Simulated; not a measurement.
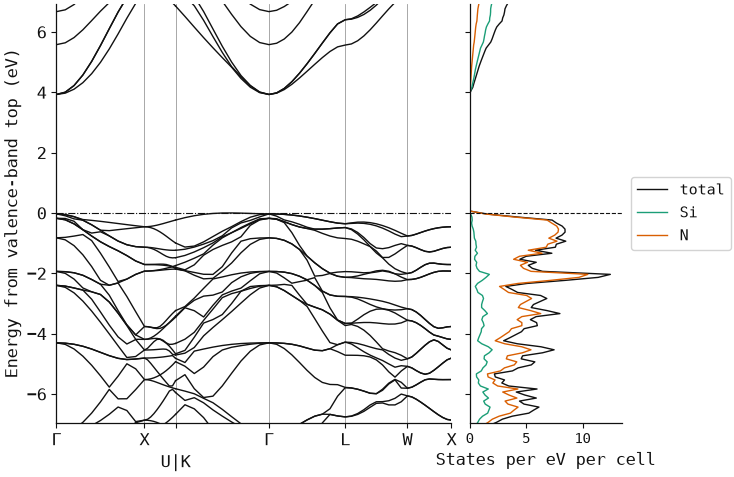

What does this figure show?

Band structure and density of states of Si₃N₄, space group Fd-3m (No. 227), 14 atoms in the cell. Computed with an electronic-structure code: DFT r2SCAN, scalar-relativistic, plane waves, PAW, no spin polarisation, 6×6×6 k mesh, 500 eV cutoff, Gaussian smearing of 0.02 eV. Energies are counted from the top of the valence band. The partial curves are projected on Löwdin-orthogonalised atomic shells.

The bands leave a gap. The gap along this path is 3.93 eV, from the valence-band top between K and Γ to the conduction-band bottom at Γ; the smallest direct gap, at Γ, is only slightly larger at 3.96 eV. The direct gaps are 5.92 eV at L and 3.96 eV at Γ. By projected weight, the top eV of the valence band is N almost alone; the bottom eV of the conduction band is Si (80 %) and N (20 %). The tallest peak in the window is at −2.0 eV; by projected weight it is N (85 %) and Si (15 %).

The cell is at −7 GPa in this functional.

Time and hardware: the r2SCAN single point behind this (14 atoms in its input) took 27 s (wall time) on 4 threads of Intel Xeon at 2.5 GHz (Skylake/Cascade Lake), with a peak memory of 0.98 GiB. The host was shared, so the time is rough. The program was a development build.
